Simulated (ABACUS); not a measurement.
# Band-structure run of PbI2 (part 1 of 2)

- system: PbI2 (3 atoms in the cell)
- method: Kohn-Sham DFT of a periodic cell, r2SCAN, SG15 ONCV 1.2 PBE, no spin polarisation (ABACUS 3.10.1)

The structure derives from an entry of the Crystallography Open Database. It belongs to a series of runs on one base structure; here: bands on the converged density.

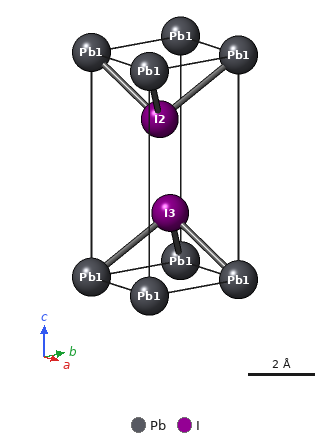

*The input geometry (ball-and-stick view of the cell of the calculation, seen slightly off an axis; atoms are numbered from 1 in the order of the input).*

Near neighbours in the crystal (not all of them lie inside the picture): Pb has 6 I at 3.21 Å; I has 3 Pb at 3.21 Å.

Input file:
```
INPUT_PARAMETERS
suffix              PbI2
calculation         nscf
basis_type          pw
pseudo_dir          ./
symmetry            -1
dft_functional      MGGA_X_R2SCAN+MGGA_C_R2SCAN
ecutwfc             82.0
pseudo_rcut         10
nspin               1
nbands              35
ks_solver           dav
smearing_method     fd
smearing_sigma      0.00367493
scf_thr             1e-08
scf_nmax            100
mixing_type         broyden
mixing_beta         0.7
mixing_tau          1
init_chg            file
pw_diag_thr         1e-07
out_band            1
kpar                4
```

File STRU:
```
ATOMIC_SPECIES
Pb 207.2000 Pb_ONCV_PBE-1.2.upf
I 126.9045 I_ONCV_PBE-1.2.upf

LATTICE_CONSTANT
1.8897261246

LATTICE_VECTORS
4.5550000000 0.0000000000 0.0000000000
-2.2775000000 3.9447457142 0.0000000000
0.0000000000 0.0000000000 6.9770000000

ATOMIC_POSITIONS
Direct

Pb
0.0
1
0.0000000000 0.0000000000 0.0000000000 1 1 1

I
0.0
2
0.6666666667 0.3333333333 0.7350000000 1 1 1
0.3333333333 0.6666666667 0.2650000000 1 1 1
```

File KPT:
```
K_POINTS
12
Line
0.00000000 0.00000000 0.00000000 10 // G
0.50000000 0.00000000 0.00000000 10 // M
0.33333333 0.33333333 0.00000000 10 // K
0.00000000 0.00000000 0.00000000 10 // G
0.00000000 0.00000000 0.50000000 10 // A
0.50000000 0.00000000 0.50000000 10 // L
0.33333333 0.33333333 0.50000000 10 // H
0.00000000 0.00000000 0.50000000 1 // A
0.50000000 0.00000000 0.50000000 10 // L
0.50000000 0.00000000 0.00000000 1 // M
0.33333333 0.33333333 0.00000000 10 // K
0.33333333 0.33333333 0.50000000 1 // H
```

Machine: 4 threads of AMD EPYC (Zen 3), 16 GiB of memory available, shared host.

Command:
```bash
OMP_NUM_THREADS=1 mpirun -np 4 abacus > log
```

What the program printed:
```
ABACUS v3.10.1

               Atomic-orbital Based Ab-initio Computation at UStc

 ------------------------------------------------------------------------------------

 READING GENERAL INFORMATION
                           global_out_dir = OUT.PbI2/
                           global_in_card = INPUT
                               pseudo_dir = ./
                              orbital_dir =
                                    DSIZE = 4
                                    GSIZE = 1

 READING UNITCELL INFORMATION
                                    ntype = 2
                  lattice constant (Bohr) = 1.88973
              lattice constant (Angstrom) = 1

 READING ATOM TYPE 1
                               atom label = Pb
                      L=0, number of zeta = 1
                      L=1, number of zeta = 1
                      L=2, number of zeta = 1
             number of atom for this type = 1

 READING ATOM TYPE 2
                               atom label = I
                      L=0, number of zeta = 1
                      L=1, number of zeta = 1
                      L=2, number of zeta = 1
             number of atom for this type = 2

                        TOTAL ATOM NUMBER = 3
DIRECT COORDINATES
    atom                   x                   y                   z     mag                  vx                  vy                  vz
taud_Pb1            0.0000000000        0.0000000000        0.0000000000  0.0000        0.0000000000        0.0000000000        0.0000000000
taud_I1            0.6666666667        0.3333333333        0.7350000000  0.0000        0.0000000000        0.0000000000        0.0000000000
taud_I2            0.3333333333        0.6666666667        0.2650000000  0.0000        0.0000000000        0.0000000000        0.0000000000

                          Volume (Bohr^3) = 846.005
                             Volume (A^3) = 125.365

 Lattice vectors: (Cartesian coordinate: in unit of a_0)
               +4.555                  +0                  +0
              -2.2775            +3.94475                  +0
                   +0                  +0              +6.977
 Reciprocal vectors: (Cartesian coordinate: in unit of 2 pi/a_0)
            +0.219539           +0.126751                  -0
                   -0           +0.253502                  -0
                   +0                  -0           +0.143328
 The esolver type has been set to : ksdft_pw

                PAO radial cut off (Bohr) = 10

 Read in pseudopotential file is Pb_ONCV_PBE-1.2.upf
                     pseudopotential type = NC
          exchange-correlation functional = PBE
                 nonlocal core correction = 0
                        valence electrons = 14
                                     lmax = 3
                           number of zeta = 0
                     number of projectors = 8
                           L of projector = 0
                           L of projector = 0
                           L of projector = 1
                           L of projector = 1
                           L of projector = 2
                           L of projector = 2
                           L of projector = 3
                           L of projector = 3
 XC functional updated to : MGGA_X_R2SCAN+MGGA_C_R2SCAN
          exchange-correlation functional = MGGA_X_R2SCAN+MGGA_C_R2SCAN
                PAO radial cut off (Bohr) = 10

 Read in pseudopotential file is I_ONCV_PBE-1.2.upf
                     pseudopotential type = NC
          exchange-correlation functional = PBE
                 nonlocal core correction = 0
                        valence electrons = 17
                                     lmax = 2
                           number of zeta = 0
                     number of projectors = 6
                           L of projector = 0
                           L of projector = 0
                           L of projector = 1
                           L of projector = 1
                           L of projector = 2
                           L of projector = 2
 XC functional updated to : MGGA_X_R2SCAN+MGGA_C_R2SCAN
          exchange-correlation functional = MGGA_X_R2SCAN+MGGA_C_R2SCAN
     initial pseudo atomic orbital number = 0

 SETUP THE ELECTRONS NUMBER
            electron number of element Pb = 14
      total electron number of element Pb = 14
             electron number of element I = 17
       total electron number of element I = 34
            AUTOSET number of electrons:  = 48
                           occupied bands = 24
                                   NBANDS = 35
                                   NLOCAL = 27

%%%%%%%%%%%%%%%%%%%%%%%%%%%%%%%%%%%%%%%%%%%%%%%%%%%%%%%%%%%%%%%%%%%%%%%%%%%%%%%%%%%%%%%%%%%%%%%%%%%%%%%%%%
 Warning: the number of valence electrons in pseudopotential > 4 for Pb: [Xe] 4f14 5d10 6s2 6p2
 Warning: the number of valence electrons in pseudopotential > 7 for I: [Kr] 4d10 5s2 5p5
 Pseudopotentials with additional electrons can yield (more) accurate outcomes, but may be less efficient.
 If you're confident that your chosen pseudopotential is appropriate, you can safely ignore this warning.
%%%%%%%%%%%%%%%%%%%%%%%%%%%%%%%%%%%%%%%%%%%%%%%%%%%%%%%%%%%%%%%%%%%%%%%%%%%%%%%%%%%%%%%%%%%%%%%%%%%%%%%%%%

 SETUP THE PLANE WAVE BASIS
 energy cutoff for charge/potential (unit:Ry) = 328
            fft grid for charge/potential = [ 50, 50, 80 ]
                        fft grid division = [ 1, 1, 1 ]
        big fft grid for charge/potential = [ 50, 50, 80 ]
                                     nbxx = 200000
                                     nrxx = 200000

 SETUP PLANE WAVES FOR CHARGE/POTENTIAL
                    number of plane waves = 84911
                         number of sticks = 1663

 PARALLEL PW FOR CHARGE/POTENTIAL
     PROC   COLUMNS(POT)             PW
        1           1663          84911
 --------------- sum -------------------
        1           1663          84911
                            number of |g| = 3709
                                  max |g| = 29.6674
                                  min |g| = 0

----------- Double Check Mixing Parameters Begin ------------
mixing_type: broyden
mixing_beta: 0.7
mixing_gg0: 1
mixing_gg0_min: 0.1
mixing_ndim: 8
----------- Double Check Mixing Parameters End ------------

 SETUP K-POINTS
                                    nspin = 1
                                   nkstot = 93
K-POINTS DIRECT COORDINATES
 KPOINTS    DIRECT_X    DIRECT_Y    DIRECT_Z  WEIGHT
       1  0.00000000  0.00000000  0.00000000  1.0000
       2  0.05000000  0.00000000  0.00000000  1.0000
       3  0.10000000  0.00000000  0.00000000  1.0000
       4  0.15000000  0.00000000  0.00000000  1.0000
       5  0.20000000  0.00000000  0.00000000  1.0000
       6  0.25000000  0.00000000  0.00000000  1.0000
       7  0.30000000  0.00000000  0.00000000  1.0000
       8  0.35000000  0.00000000  0.00000000  1.0000
       9  0.40000000  0.00000000  0.00000000  1.0000
      10  0.45000000  0.00000000  0.00000000  1.0000
      11  0.50000000  0.00000000  0.00000000  1.0000
      12  0.48333333  0.03333333  0.00000000  1.0000
      13  0.46666667  0.06666667  0.00000000  1.0000
      14  0.45000000  0.10000000  0.00000000  1.0000
      15  0.43333333  0.13333333  0.00000000  1.0000
      16  0.41666666  0.16666666  0.00000000  1.0000
      17  0.40000000  0.20000000  0.00000000  1.0000
      18  0.38333333  0.23333333  0.00000000  1.0000
      19  0.36666666  0.26666666  0.00000000  1.0000
      20  0.35000000  0.30000000  0.00000000  1.0000
      21  0.33333333  0.33333333  0.00000000  1.0000
      22  0.30000000  0.30000000  0.00000000  1.0000
      23  0.26666666  0.26666666  0.00000000  1.0000
      24  0.23333333  0.23333333  0.00000000  1.0000
      25  0.20000000  0.20000000  0.00000000  1.0000
      26  0.16666666  0.16666666  0.00000000  1.0000
      27  0.13333333  0.13333333  0.00000000  1.0000
      28  0.10000000  0.10000000  0.00000000  1.0000
      29  0.06666667  0.06666667  0.00000000  1.0000
      30  0.03333333  0.03333333  0.00000000  1.0000
[... 63 further k points ...]

           k-point number in this process = 24
       minimum distributed K point number = 23

[... K-POINTS CARTESIAN COORDINATES: 24 rows ...]

[... K-POINTS DIRECT COORDINATES: 24 rows ...]

 SETUP PLANE WAVES FOR WAVE FUNCTIONS
     energy cutoff for wavefunc (unit:Ry) = 82
              fft grid for wave functions = [ 50, 50, 80 ]
                    number of plane waves = 12275
                         number of sticks = 463

 PARALLEL PW FOR WAVE FUNCTIONS
     PROC   COLUMNS(POT)             PW
        1            463          12275
 --------------- sum -------------------
        1            463          12275

 SETUP NONLOCAL PSEUDOPOTENTIALS IN PLANE WAVE BASIS
 Pb non-local projectors:
 projector 1 L=0
 projector 2 L=0
 projector 3 L=1
 projector 4 L=1
 projector 5 L=2
 projector 6 L=2
 projector 7 L=3
 projector 8 L=3
 I non-local projectors:
 projector 1 L=0
 projector 2 L=0
 projector 3 L=1
 projector 4 L=1
 projector 5 L=2
 projector 6 L=2
      TOTAL NUMBER OF NONLOCAL PROJECTORS = 68

 Init Non-Local PseudoPotential table :
 Init Non-Local-Pseudopotential done.

                                     npwx = 10639

 -------------------------------------------
 NONSELF-CONSISTENT
 -------------------------------------------
                                 init_chg = file
 try to read charge from file
 Read in the charge density: OUT.PbI2//PbI2-CHARGE-DENSITY.restart
 try to read kinetic energy density from file
 Read in the kinetic energy density: OUT.PbI2//PbI2-TAU-DENSITY.restart

 PW ALGORITHM --------------- ION=   1  ELEC=   1--------------------------------

 k(1/93) Iter steps (avg)=20 threshold=1e-07
 k(2/93) Iter steps (avg)=21 threshold=1e-07

 k(3/93) Iter steps (avg)=20 threshold=1e-07
 k(4/93) Iter steps (avg)=20 threshold=1e-07
 k(5/93) Iter steps (avg)=20 threshold=1e-07
 k(6/93) Iter steps (avg)=22 threshold=1e-07
 k(7/93) Iter steps (avg)=18 threshold=1e-07
 k(8/93) Iter steps (avg)=17 threshold=1e-07
 k(9/93) Iter steps (avg)=17 threshold=1e-07
 k(10/93) Iter steps (avg)=20 threshold=1e-07
 k(11/93) Iter steps (avg)=30 threshold=1e-07
 k(12/93) Iter steps (avg)=26 threshold=1e-07
 k(13/93) Iter steps (avg)=24 threshold=1e-07
 k(14/93) Iter steps (avg)=25 threshold=1e-07
 k(15/93) Iter steps (avg)=23 threshold=1e-07
 k(16/93) Iter steps (avg)=20 threshold=1e-07
 k(17/93) Iter steps (avg)=21 threshold=1e-07
 k(18/93) Iter steps (avg)=24 threshold=1e-07
 k(19/93) Iter steps (avg)=22 threshold=1e-07
 k(20/93) Iter steps (avg)=23 threshold=1e-07
 k(21/93) Iter steps (avg)=22 threshold=1e-07
 k(22/93) Iter steps (avg)=21 threshold=1e-07
 k(23/93) Iter steps (avg)=18 threshold=1e-07
 k(24/93) Iter steps (avg)=19 threshold=1e-07
[... levels at 24 k points of this process ...]

 Density error is 0.00000000000
                          Error Threshold = 1.00000000000e-07
```

Hardware: the ABACUS run behind this (3 atoms in its input, one SCF iteration) took 4 MPI ranks of AMD EPYC 7R43 (Zen 3).
